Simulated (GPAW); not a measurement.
# HfO2 (P2_12_12) in GPAW: reference runs

Aim: a first look at HfO2 with PBE, on the cell as given.

All numbers are computed with GPAW 26.7.0; they aren't measurements. Logs are shortened: lines on timing, memory, paths and dates and some standing lists are left out, and cuts for length are marked. The log counts tension as positive stress, the text compression.

### 1 The structure

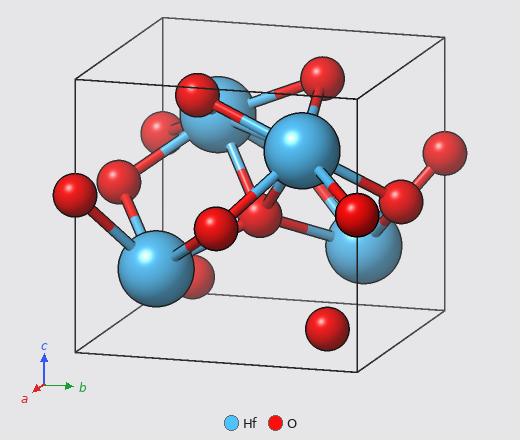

The structure, seen slightly off an axis (hafnium blue, oxygen red).

The cell comes from a database or a generator and needn't be the stable form of this composition.

### 2 Single point, PBE

The input, run.py:

```python
from ase import Atoms
from ase.dft.bandgap import bandgap
from ase.io import write
from ase.units import Bohr, GPa
from gpaw import GPAW, PW
from gpaw.elf import elf_from_dft_calculation

atoms = Atoms(['Hf', 'Hf', 'Hf', 'Hf', 'O', 'O', 'O', 'O', 'O', 'O', 'O', 'O'],
              cell=[[5.0803194, 0.0, 0.0],
                    [0.0, 5.16486745, 0.0],
                    [0.0, 0.0, 4.89088365]],
              scaled_positions=[[0.22259082, 0.78179958, 0.27206794],
                                [0.72259082, 0.71820042, 0.72793206],
                                [0.77740918, 0.21820042, 0.27206794],
                                [0.27740918, 0.28179958, 0.72793206],
                                [0.18681532, 0.16364878, 0.10453462],
                                [0.68681532, 0.33635122, 0.89546538],
                                [0.81318468, 0.83635122, 0.10453462],
                                [0.31318468, 0.66364878, 0.89546538],
                                [0.0, 0.5, 0.48905445],
                                [0.5, 0.0, 0.51094555],
                                [0.0, 0.0, 0.57562499],
                                [0.5, 0.5, 0.42437501]],
              pbc=True)

calc = GPAW(mode=PW(800),
            xc='PBE',
            kpts={'size': (5, 5, 6), 'gamma': True},
            occupations={'name': 'fermi-dirac', 'width': 0.05},
            nbands=82,
            convergence={'density': 1e-05, 'energy': 1e-05},
            maxiter=150,
            txt='gpaw.txt')
atoms.calc = calc
energy = atoms.get_potential_energy()
forces = atoms.get_forces()
stress = atoms.get_stress()
calc.write('gs.gpw')
write('result.traj', atoms)
print(f'Energy: {energy:.6f} eV')
print('Forces (eV/A):')
print(forces.round(4))
print('Stress (GPa):', (stress / GPa).round(3))
print('Fermi level:', round(calc.get_fermi_level(), 4), 'eV')
print(f'Gap: {bandgap(calc)[0]:.4f} eV, direct: {bandgap(calc, direct=True)[0]:.4f} eV')

# fields on the real-space grid
write('density.cube', atoms, data=calc.get_pseudo_density() * Bohr**3)
write('potential.cube', atoms, data=calc.get_electrostatic_potential())
write('elf.cube', atoms, data=elf_from_dft_calculation(calc).data)
```

Potentials or basis: GPAW PAW data sets (gpaw-data 1.2.1), pw.

Launch:

```
$ OMP_NUM_THREADS=1 python run.py
```

gpaw.txt:

```text
__  _  _
 | _ |_)|_||  |
 |__||  | ||/\| - 26.7.0

Input parameters:
  mode=PW(ecut=800.0),
  convergence={'density': 1e-05, 'energy': 1e-05},
  kpts=MonkhorstPack(size=(5, 5, 6), gamma=True),
  maxiter=150,
  nbands=82,
  occupations=Occupations(name='fermi-dirac', width=0.05),
  xc=XC(name='PBE')

Diagonalizing LCAO Hamiltonian
Converting LCAO to pw mode
    .-----------.
   /|           |
  / |  O    Hf  |
 *  |     O     |
 |  |Hf         |
 | O| Hf O      |
 O  .--O-----O--.
 | /       Hf  /
 |/ O         /
 *-----------*

Atoms  # Å, Bohr magnetons
|    | symbol |        x |        y |        z |    initial magnetic moments |
|----|--------|----------|----------|----------|-----------------------------|
|  0 |     Hf | 1.130832 | 4.037891 | 1.330653 | ( 0.0000,  0.0000,  0.0000) |
|  1 |     Hf | 3.670992 | 3.709410 | 3.560231 | ( 0.0000,  0.0000,  0.0000) |
|  2 |     Hf | 3.949487 | 1.126976 | 1.330653 | ( 0.0000,  0.0000,  0.0000) |
|  3 |     Hf | 1.409327 | 1.455457 | 3.560231 | ( 0.0000,  0.0000,  0.0000) |
|  4 |      O | 0.949081 | 0.845224 | 0.511267 | ( 0.0000,  0.0000,  0.0000) |
|  5 |      O | 3.489241 | 1.737209 | 4.379617 | ( 0.0000,  0.0000,  0.0000) |
|  6 |      O | 4.131238 | 4.319643 | 0.511267 | ( 0.0000,  0.0000,  0.0000) |
|  7 |      O | 1.591078 | 3.427658 | 4.379617 | ( 0.0000,  0.0000,  0.0000) |
|  8 |      O | 0.000000 | 2.582434 | 2.391908 | ( 0.0000,  0.0000,  0.0000) |
|  9 |      O | 2.540160 | 0.000000 | 2.498975 | ( 0.0000,  0.0000,  0.0000) |
| 10 |      O | 0.000000 | 0.000000 | 2.815315 | ( 0.0000,  0.0000,  0.0000) |
| 11 |      O | 2.540160 | 2.582434 | 2.075569 | ( 0.0000,  0.0000,  0.0000) |

Unit cell  # Å
| periodic |        x |        y |        z |  lengths |    angles |
|----------|----------|----------|----------|----------|-----------|
|      yes | 5.080319 | 0.000000 | 0.000000 | 5.080319 | 90.000000 |
|      yes | 0.000000 | 5.164867 | 0.000000 | 5.164867 | 90.000000 |
|      yes | 0.000000 | 0.000000 | 4.890884 | 4.890884 | 90.000000 |

Number of symmetries: 2
Symmetry operations  # r_c * U_cc + t_c -> r_c
|   | kind |            matrix            |
|---|------|------------------------------|
| 0 |  E   |  1, 0, 0,  0, 1, 0,  0, 0, 1 |
| 1 |  C2  | -1, 0, 0,  0,-1, 0,  0, 0, 1 |

BZ-sampling:
  Number of BZ points: 150
  Number of IBZ points: 52

  Monkhorst-Pack size: [5, 5, 6]
  Monkhorst-Pack shift: [0.0, 0.0, 0.08333333333333333]

K-points  # in reciprocal-cell coordinates
|     |                                coordinates |     weight |
|-----|--------------------------------------------|------------|
|   0 | (  0.00000000,   0.00000000,   0.00000000) | 0.00666667 |
|   1 | (  0.00000000,   0.00000000,   0.16666667) | 0.01333333 |
|   2 | (  0.00000000,   0.00000000,   0.33333333) | 0.01333333 |
|   3 | (  0.00000000,   0.00000000,   0.50000000) | 0.00666667 |
|   4 | (  0.00000000,   0.20000000,   0.00000000) | 0.01333333 |
|   5 | (  0.00000000,   0.20000000,   0.16666667) | 0.02666667 |
|   6 | (  0.00000000,   0.20000000,   0.33333333) | 0.02666667 |
|   7 | (  0.00000000,   0.20000000,   0.50000000) | 0.01333333 |
|   8 | (  0.00000000,   0.40000000,   0.00000000) | 0.01333333 |
|   9 | (  0.00000000,   0.40000000,   0.16666667) | 0.02666667 |
| ... |                                            |            |
|  51 | (  0.40000000,   0.40000000,   0.50000000) | 0.01333333 |

Plane wave coefficients: 6614
Cutoff: 800.0 eV

Spin-components: 1 (collinear spins)
Bands:           82
Projectors:      64
Spin-degeneracy: 2
Datatype:        complex128

Parallelization:
  kpt:    1
  domain: 1
  band:   1

Density:
  Valence electrons: 96.0
  Components: 1
  Grid points: [35 35 32]
  Charge: 0.0  # |e|

Potential:
  Grid points: [35 35 32]

species:
  Hf:
    name:    Hafnium
    Z:       72.0
    valence: 12
    core:    60
    charge:  0.0  # [|e|]
    compensation charges:
      type: gauss
      rc: 0.41  # [Å]
      lmax: 2
    cutoffs:
      filter: 2.36  # [Å]
      core: 4.02  # [Å]
    projectors
    | kind |    occ | energy [eV] | rcut [Å] |
    |------|--------|-------------|----------|
    |   5s |  2.000 |     -66.831 |    1.397 |
    |   6s |  2.000 |      -5.097 |    1.397 |
    |   5p |  6.000 |     -35.599 |    1.307 |
    |   6p |  0.000 |      -1.401 |    1.307 |
    |   5d |  2.000 |      -2.699 |    1.334 |
    |    d |        |      24.513 |    1.334 |

    Using partial waves for Hf as LCAO basis

  O:
    name:    Oxygen
    Z:       8.0
    valence: 6
    core:    2
    charge:  0.0  # [|e|]
    compensation charges:
      type: gauss
      rc: 0.21  # [Å]
      lmax: 2
    cutoffs:
      filter: 1.17  # [Å]
      core: 0.83  # [Å]
    projectors
    | kind |    occ | energy [eV] | rcut [Å] |
    |------|--------|-------------|----------|
    |   2s |  2.000 |     -23.961 |    0.688 |
    |   2p |  4.000 |      -9.029 |    0.598 |
    |    s |        |       3.251 |    0.688 |
    |    p |        |      18.182 |    0.598 |
    |    d |        |       0.000 |    0.619 |

    Using partial waves for O as LCAO basis

Reference energy: -1655871.279511  # eV

eigensolver:
  PPCG
  Converge bands: occupied
  niter=2

density mixing:
  MSR1-Mixer
  Pratt-step length: 0.05
  Maximum mixing coefficient: 0.75
  Old densities: 10
  SVD Regularization: 0.005
  Good broyden scale: 1.0
  Trust region scale: 1.0
  Backstep threshold: 4.0
  History deletion threshold: 6.0
  Fourier metric: weight=20.0, sigma=0.015

occupation numbers:
  Fermi-Dirac:
    width: 0.0500  # eV

poisson solver:
  ecut: 6400.0  # eV

xc functional:
  name: PBE with 2 nearest neighbor stencil

convergence criteria:
- Maximum integral of absolute [dens]ity change: 1e-05 electrons / valence electron
- Maximum [total energy] change in last 3 cyles: 1e-05 eV / valence electron
- Maximum integral of absolute [eigenst]ate change: 4e-08 eV^2 / valence electron
maximum number of iterations: 150

SCF iterations
|iter     | |      energy | eigst |  dens |
|---------|-|-------------|-------|-------|
|iter:   1| | -127.375208 | +0.34 |       |
|iter:   2| | -123.135684 | -1.42 | -0.81 |
|iter:   3| | -112.103736 | -0.66 | -0.87 |
|iter:   4| | -112.162613 | -2.29 | -1.49 |
|iter:   5| | -112.218205 | -2.71 | -1.73 |
|iter:   6| | -112.217321 | -3.92 | -2.68 |
|iter:   7| | -112.216844 | -4.69 | -2.98 |
|iter:   8| | -112.216860c| -5.74 | -3.42 |
|iter:   9| | -112.216864c| -6.76 | -3.93 |
|iter:  10| | -112.216865c| -7.52c| -4.28 |
|iter:  11| | -112.216865c| -7.75c| -4.91 |
|iter:  12| | -112.216865c| -8.29c| -5.50c|

Converged in 12 steps
Energy contributions relative to reference atoms: (reference = -1655871.279511)

Energy contributions:
  Kinetic:         133.118898
  Coulomb:        -143.706040
  Zero:              1.258073
  External:          0.000000
  Xc:             -102.887796
  Entropy:          -0.000000
  Spinorbit:         0.000000
  ----------------------------
  Free energy:    -112.216865
  Extrapolated:   -112.216865

dipole moment: (-28.450797, -28.924282, -0.000088)  # |e|*Ang

Fermi level: 9.231
Eigenvalues  # (at kpt = [0.000, 0.000, 0.000])
| band index |      eig [eV] | occ [0-2] |
|------------|---------------|-----------|
|          0 |       -52.294 |     2.000 |
|        ... |               |           |
|         40 |         6.527 |     2.000 |
|         41 |         6.599 |     2.000 |
|         42 |         6.949 |     2.000 |
|         43 |         7.018 |     2.000 |
|         44 |         7.151 |     2.000 |
|         45 |         7.956 |     2.000 |
[... 8 lines left out ...]
|         54 |        14.340 |     0.000 |
|         55 |        15.021 |     0.000 |
|        ... |               |           |
|         81 |        26.277 |     0.000 |

Gap: 3.826 eV
Transition (v -> c):
  (s=0, k=3, n=47, [0.00, 0.00, 0.50]) -> (s=0, k=3, n=48, [0.00, 0.00, 0.50])
No difference between direct/indirect transitions

Forces  # eV/Ang
|        x |        y |        z |
|----------|----------|----------|
|  0.00945 | -0.00640 |  0.08645 |  # Hf   0
|  0.00936 |  0.00633 | -0.08645 |  # Hf   1
| -0.00945 |  0.00640 |  0.08645 |  # Hf   2
| -0.00936 | -0.00633 | -0.08645 |  # Hf   3
|  0.00726 |  0.05994 |  0.29666 |  # O    4
|  0.00725 | -0.05960 | -0.29667 |  # O    5
| -0.00726 | -0.05994 |  0.29666 |  # O    6
| -0.00725 |  0.05960 | -0.29667 |  # O    7
|  0.00000 |  0.00000 |  0.00168 |  # O    8
|  0.00000 |  0.00000 | -0.00169 |  # O    9
|  0.00000 |  0.00000 |  0.17532 |  # O   10
|  0.00000 |  0.00000 | -0.17529 |  # O   11

Stress tensor  # eV/Ang^3
|         x |         y |         z |
|-----------|-----------|-----------|
| -0.058880 |  0.000001 |  0.000000 |
|  0.000001 | -0.066311 |  0.000000 |
|  0.000000 |  0.000000 | -0.073036 |

# Writing to gs.gpw (mode='')
```

It took 14 min on 1 thread of Intel Xeon at 2.70GHz, shared host; peak memory 0.8 GiB.

What came out:

```
Free energy            : -112.2169 eV
Pressure               : 10.6 GPa
Largest force          : 0.303 eV/Å
Band gap on the k mesh : 3.83 eV, direct
```

Forces in eV/Å, atoms in the order of the input:
```
Hf   0.009 -0.006  0.086
Hf   0.009  0.006 -0.086
Hf  -0.009  0.006  0.086
Hf  -0.009 -0.006 -0.086
O    0.007  0.060  0.297
O    0.007 -0.060 -0.297
O   -0.007 -0.060  0.297
O   -0.007  0.060 -0.297
O    0.000  0.000  0.002
O    0.000  0.000 -0.002
O    0.000  0.000  0.175
O    0.000  0.000 -0.175
```

Stress tensor (GPa, compression positive):
```
 9.43  0.00  0.00
 0.00 10.62  0.00
 0.00  0.00 11.70
```

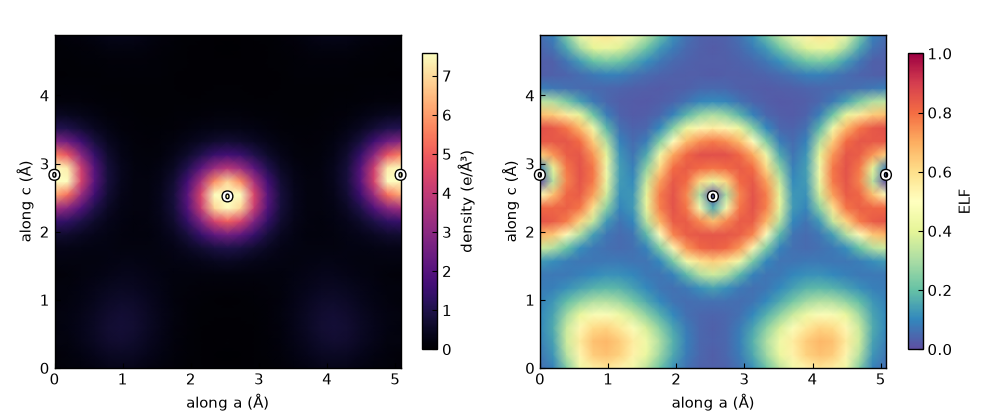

Density (left) and ELF (right) in the ac plane at y = 0.000 (fractional), which holds O. Only atoms in the plane are labelled; the density scale stops at 7.57 e/Å³. Both are smooth PAW fields of the valence electrons: close to the nuclei they are not physical.

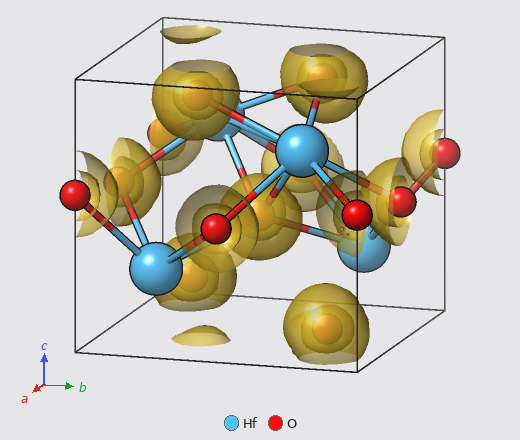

Surface of ELF = 0.80, just under the lower of the main maxima, in one cell; it is cut at the cell's faces.

The highest ELF values outside the cores: 0.87 beside O, off the lines to its neighbours, 0.7 Å from O; 0.86 in the shell around O, 0.6 Å from O.

Caveat: spin-orbit coupling is left out, which moves the levels of the heavy elements; an odd mesh through Γ misses points on the zone boundary, where band edges often lie.
